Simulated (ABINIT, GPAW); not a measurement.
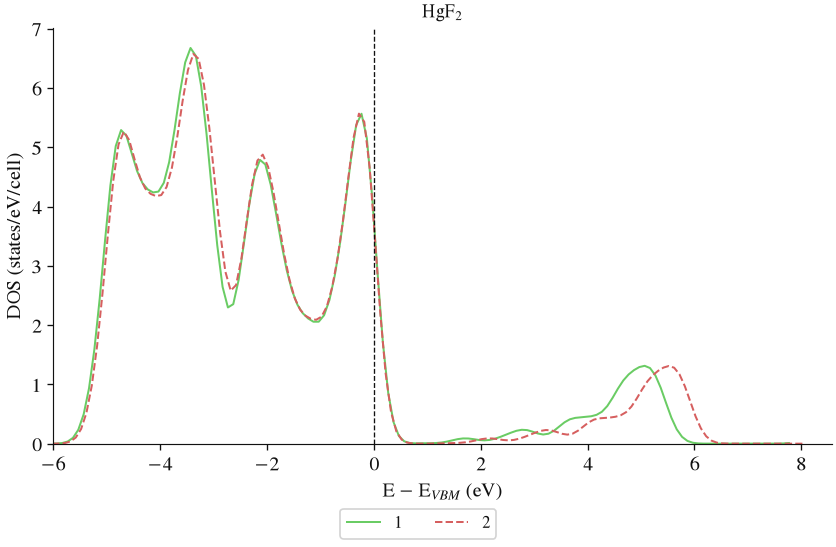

Total densities of states of fluorite-type HgF₂, space group Fm-3m, 3 atoms in the primitive cell (cubic a = 5.540 Å), by two methods on the same cell. The DOS curves are built from the levels of the k mesh with Gaussians 0.55 eV wide, which also blur the band edges; ripples of that width can come from the mesh. Each is counted from its own valence-band top.

**Which curve is which? The methods: PBEsol (GPAW), r2SCAN (ABINIT).**

1 is PBEsol (GPAW); 2 is r2SCAN (ABINIT). PBEsol (GPAW) gives a gap of 0.95 eV and r2SCAN (ABINIT) gives a gap of 1.46 eV.

Settings. PBEsol (GPAW): PAW data sets generated in the run's folder for this functional, no spin polarisation, no spin-orbit coupling, 8×8×8 k mesh, 800 eV cutoff, Fermi-Dirac smearing of 0.05 eV (GPAW 26.7.0). r2SCAN (ABINIT): JTH PAW PBE v2.0, no spin polarisation, no spin-orbit coupling, 8×8×8 k mesh, 762 eV cutoff, Fermi-Dirac smearing of 0.05 eV (ABINIT).

Gaps are the smallest over all k points computed. The two runs differ in program as well. Spin-orbit coupling is left out, which matters for Hg. LDA, GGA and most meta-GGA functionals understate gaps. r2SCAN (ABINIT): the PAW data sets were made with another functional.

Wall times with 3 atoms in the input: PBEsol band structure in GPAW, 2.6 min on one thread of AMD EPYC 7R43 (Zen 3). The hosts were shared with other jobs.
